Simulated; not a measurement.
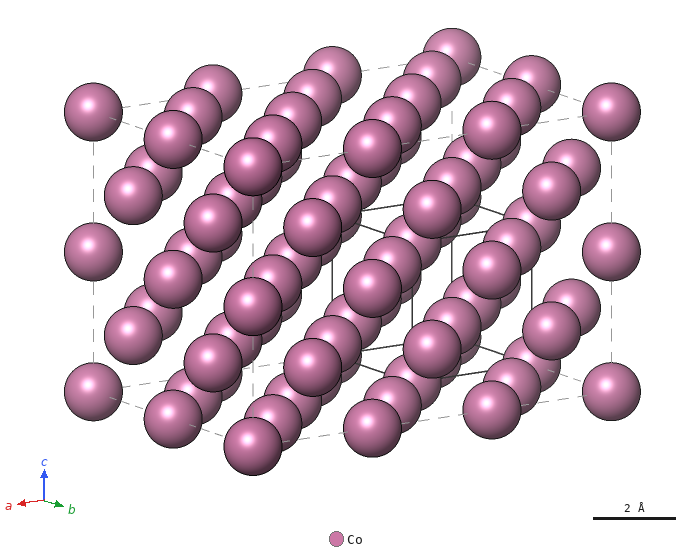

View from a general direction, drawn as a spheres-only model. The picture spans 3×2×2 cells, one conventional unit cell being drawn with solid lines. Cell: a = 3.544 Å, b = 3.544 Å, c = 3.544 Å, α = 90.00°, β = 90.00°, γ = 90.00°.

In words:

- The element is cobalt.
- It takes space group Fm-3m (No. 225) on a face-centred cubic lattice.
- The arrangement is known as face-centred cubic (Cu type).
- The cell holds four atoms.
- Each Co has twelve Co in a cuboctahedral arrangement at about 2.5 Å.

The model was built from a structure as deposited in the Crystallography Open Database. Earlier steps of the study may have refined or changed the cell and positions. A calculation with the program used it as input.

Cost: a run of the PBE single point behind this needed 1.9 s on one thread of Arm Neoverse V1, with a peak memory of 0.24 GiB. The host was shared, so the time is rough. The program was a development build.
